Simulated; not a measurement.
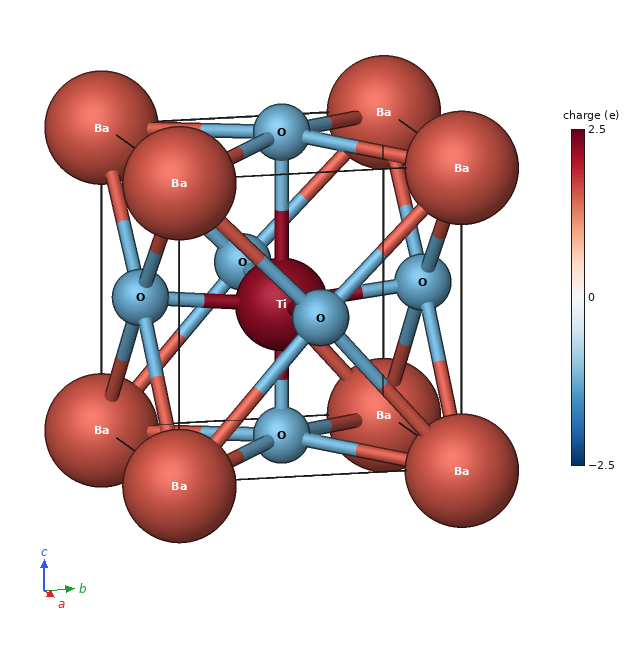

We look at a ball-and-stick model of the crystal slightly off an axis. The frame is the simulation cell; atoms at its boundary are shown with their periodic copies. The atoms of this BaTiO3 cell are coloured by their Bader charge.

Level of theory and settings: DFT PBE, scalar-relativistic, plane waves, PAW, plane waves up to 420 eV, an 8×8×8 k-point grid, Gaussian smearing of 0.02 eV, no spin polarisation.

Q: Give the charges by element.

A: Most positive: Ti; most negative: O. Charges: about Ba +1.5 e; Ti +2.2 e; O -1.3 to -1.2 e.

The structure was taken from a structure as deposited in the Crystallography Open Database. Earlier steps of the study, as a rule a relaxation of our own, may have changed the cell and positions, so they can lie some per cent off the listed ones. The program was used for an electronic-structure calculation on it.

Time and hardware: a run of the PBE single point behind this (5 atoms in its input) took 55 s of wall time on 2 threads of Arm Neoverse V1, with a peak memory of 0.52 GiB. The host was shared with other jobs. The program was a development build.
